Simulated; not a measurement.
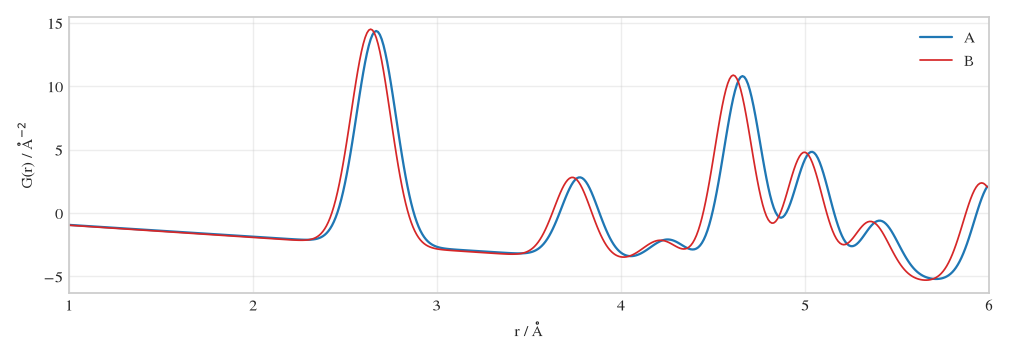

Simulated X-ray pair distribution function, G(r) = R(r)/r − 4πρ₀r, summed over the atomic distances of the structure with each pair weighted by the product of the atomic numbers (X-ray weights at Q = 0); every distance is a Gaussian of σ = 0.10 Å. Both curves are of Ru in space group P6_3/mmc, for two cells of different size. A: the input geometry of an electronic-structure calculation (not necessarily at equilibrium); B: the geometry relaxed with DFT, LDA (PW92), plane waves (420 eV) with PAW, scalar-relativistic.

> How does the volume of B compare with that of A?

Cell A is larger: the volume of B is 3.0 % below that of A (13.50 and 13.09 Å³ per atom), a mean linear change of -1.0 %. The shortest distance is 2.641 Å in A and 2.615 Å in B.

> Give both cells.

Cell A: a = 2.706 Å, b = 2.706 Å, c = 4.258 Å, α = 90.00°, β = 90.00°, γ = 120.00°
Cell B: a = 2.678 Å, b = 2.678 Å, c = 4.218 Å, α = 90.00°, β = 90.00°, γ = 120.00°

Two timed runs behind this (inputs of 2 atoms) needed 25 s of wall time each, on 1 to 2 threads (processor not recorded). The program was a development build.
